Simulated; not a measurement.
## Energy of Ag along an even scaling of the cell

System: Ag (R-3m, 3 atoms in the cell).
Method: Kohn-Sham DFT of a periodic cell, PBE, built-in PAW, no spin polarisation.

The 5 runs differ only in the geometry, by an even scaling of the cell at fixed fractional positions. The structure derives from a Materials Project entry.

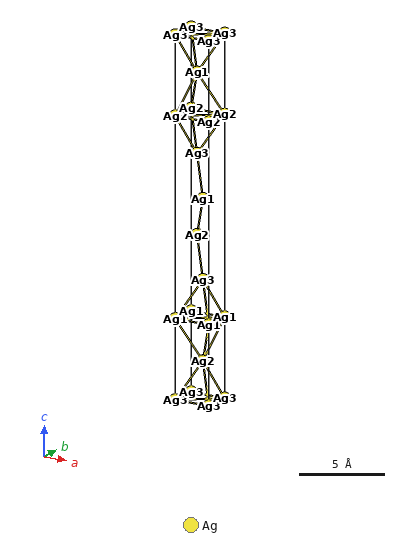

Figure 1. The structure of run 3 (ball-and-stick view of the cell 3 times as large as that of the calculation, set on its symmetry axes, seen slightly off an axis; atoms are numbered from 1 in the order of the input).

### Input of run 3
```yaml
crystal:
  lattice:
    - [1.4828027268, 0.8560965535, 7.2523643044]
    - [-1.4828027268, 0.8560965535, 7.2523643044]
    - [0.0, -1.712193107, 7.2523643044]
  atoms:
    - { symbol: Ag, position: [0.222281, 0.222281, 0.222281] }
    - { symbol: Ag, position: [0.777719, 0.777719, 0.777719] }
    - { symbol: Ag, position: [0.0, 0.0, 0.0] }
hamiltonian:
  xc: pbe
  pseudopotentials: { kind: paw }
kpoints:
  mp_grid: { grid: [10, 10, 10] }
scf:
  occupations: { method: fermi_dirac, width: 0.05 }
output:
  forces: true
  stress: true
  eigenvalues: true
  write_density: true
  write_potential: true
  elf: true
  volumetric_format: npy
```

Command:
```bash
dft run input.yaml --threads 2 --pin off --max-ram 5120MiB --backend cpu --events-out ev --progress --plain --runs-dir out
```

Run 2 differs from it as follows:
```diff
-    - [1.4828027268, 0.8560965535, 7.2523643044]
-    - [-1.4828027268, 0.8560965535, 7.2523643044]
-    - [0.0, -1.712193107, 7.2523643044]
+    - [1.4531386801, 0.8389700082, 7.1072779285]
+    - [-1.4531386801, 0.8389700082, 7.1072779285]
+    - [0.0, -1.6779400162, 7.1072779285]
```

### Results, with one run withheld

```tsv
run	volume per atom (Å³)	free energy per atom, from the lowest run given (meV)	pressure (GPa)
1	16.968	12.19	5.69
2	17.330	?	?
3	18.413	0.00	−2.28
4	18.774	6.75	−3.68
5	19.135	16.46	−4.91
```

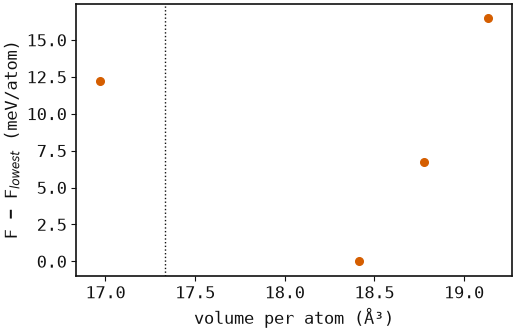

Figure 2. Free energy per atom of the runs given; the dotted line marks run 2.

Fit the runs given and predict run 2.

A quadratic polynomial in V^(−2/3) (the Birch–Murnaghan form), fitted to the 4 runs given, misses them by at most 0.06 meV per atom. With x = V^(−2/3) − 0.14405 Å⁻², it reads F = −1.4423 − 1987.2 x + 5.1828e+05 x² (meV per atom). At run 2 it gives 2.50 meV per atom, and the run itself gives 2.14. The slope of the fit gives a pressure −dF/dV of 3.20 GPa there, and the run prints 3.28 GPa. The two needn't agree exactly: the fit is approximate, and the printed stress carries an error of its own. The fit has its minimum at 17.932 Å³ per atom, where V d²F/dV² gives 87.7 GPa. Cell shape and fractional positions are held, so this is the stiffness under even scaling; the relaxed bulk modulus wasn't computed.

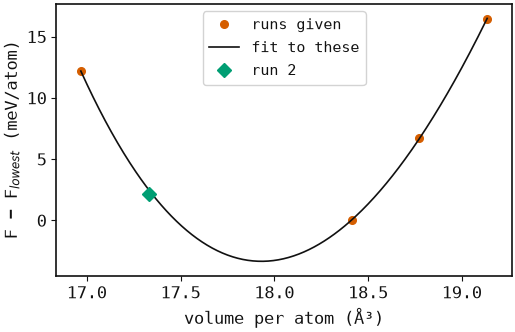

Figure 3. The fit and the withheld run.

### Output, shortened to warnings, some set-up lines, iterations and results (run 2)
```
Basis set: ecut = 420 eV, 1001 PW (Γ), FFT grids on a1−a2, a2, −a2+a3, exchange–correlation on 40×100×40 points (8 copies of the dense FFT grid, shifted against one another)
Symmetry: 12 space group operations
k-points: 116 of 1000
Initial density: superposition of atomic densities (neutral atoms: chi_scale 0, normalization atom), corrected by the library's trained network
[...]
SCF iter   1: F=—  HF=-22771.618021 eV  |F-HF|=—  |Δ(HF+E_count)|=         —  Δρ=1.43e-3  dr2=1.12e-3  ethr=1.77e-3  ⟨swp⟩=5.7  Hψ=14092  notcnv=0  defer=41
SCF iter   2: F=—  HF=-22771.619094 eV  |F-HF|=—  |Δ(HF+E_count)|=   1.07e-3  Δρ=7.95e-4  dr2=3.95e-4  ethr=1.97e-6  ⟨swp⟩=2.0  Hψ=6956  notcnv=0  defer=67
SCF iter   3: F=—  HF=-22771.619214 eV  |F-HF|=—  |Δ(HF+E_count)|=   1.20e-4  Δρ=1.92e-4  dr2=7.18e-5  ethr=6.93e-7  ⟨swp⟩=2.1  Hψ=5059  notcnv=0  defer=67
SCF iter   4: F=—  HF=-22771.619196 eV  |F-HF|=—  |Δ(HF+E_count)|=   1.79e-5  Δρ=8.09e-5  dr2=6.75e-6  ethr=1.26e-7  ⟨swp⟩=1.2  Hψ=3999  notcnv=0  defer=67
SCF iter   5: F=—  HF=-22771.619196 eV  |F-HF|=—  |Δ(HF+E_count)|=   1.29e-8  Δρ=3.06e-5  dr2=9.88e-7  ethr=1.18e-8  ⟨swp⟩=2.4  Hψ=6499  notcnv=0  defer=67
SCF iter   6: F=-22771.619196 eV  HF=-22771.619196 eV  |F-HF|=2.65e-8  |Δ(HF+E_count)|=   1.04e-7  Δρ=1.15e-5  dr2=5.92e-8  ethr=1.75e-10  ⟨swp⟩=8.8  Hψ=26278  notcnv=0
SCF 1 converged in 6 iterations: F = -22771.619196 eV  dr2 = 5.92e-8
SCF converged after 6 iterations
Free energy (F): -22771.619196 eV
Harris-Foulkes:  -22771.619196 eV  (|F-HF|=2.65e-8)
Internal energy: -22771.610548 eV  (E = F + TS)
E sigma→0 (E₀):  -22771.614872 eV
Entropy (-TS):   -0.008648 eV (-2.883 meV/atom)
Fermi energy:    16.951458 eV
--- Per-component energies (eV) ---
  E_band       = -719.655203
  E_kinetic    = 1582.298962
  E_local      = -6658.389768  (includes V_loc(G=0)·N_el)
  E_nonlocal   = 239.898327
  E_hartree    = 3028.011734
  E_xc         = -554.896309
  E_vxc        = -705.102360  (∫ρ·V_xc dr)
  E_paw        = -11705.937524  (= ΣΔE_a)
  E_vpaw       = -1234.369227  (= ΣTr[D̂ρ^β])
  E_aug_tail   = 0.000989  (compensation charges beyond the density's cutoff)
  E_ewald      = -8702.596958
  E_smearing   = -0.008648  (= −TS)
  E_closure    = 0.000000  (closes the sum)
  Σ components = -22771.619196   (vs F -22771.619196, Δ=0.00e0)
--- Forces (eV/Å), atoms counted from 1 ---
  atom   1  Ag     0.00000000     0.00000000     0.00139581
  atom   2  Ag     0.00000000    -0.00000000    -0.00139581
  atom   3  Ag     0.00000000     0.00000000    -0.00000000
  max |Σ_I F_I| component: 3.37e-29 eV/Å
--- Stress (GPa, compression-positive) ---
        3.463978       0.000000       0.000000
        0.000000       3.463978      -0.000000
       -0.000000      -0.000000       2.917259
  P = ⅓ Tr σ = 3.2817 GPa (32.817 kbar)
```

Time and hardware: 5 timed runs behind this (PBE single point; inputs of 3 atoms) needed 6.2 to 6.7 s of wall time each (median 6.4 s), on 2 threads of Arm Neoverse V1. The hosts were shared with other jobs. The program was a development build.
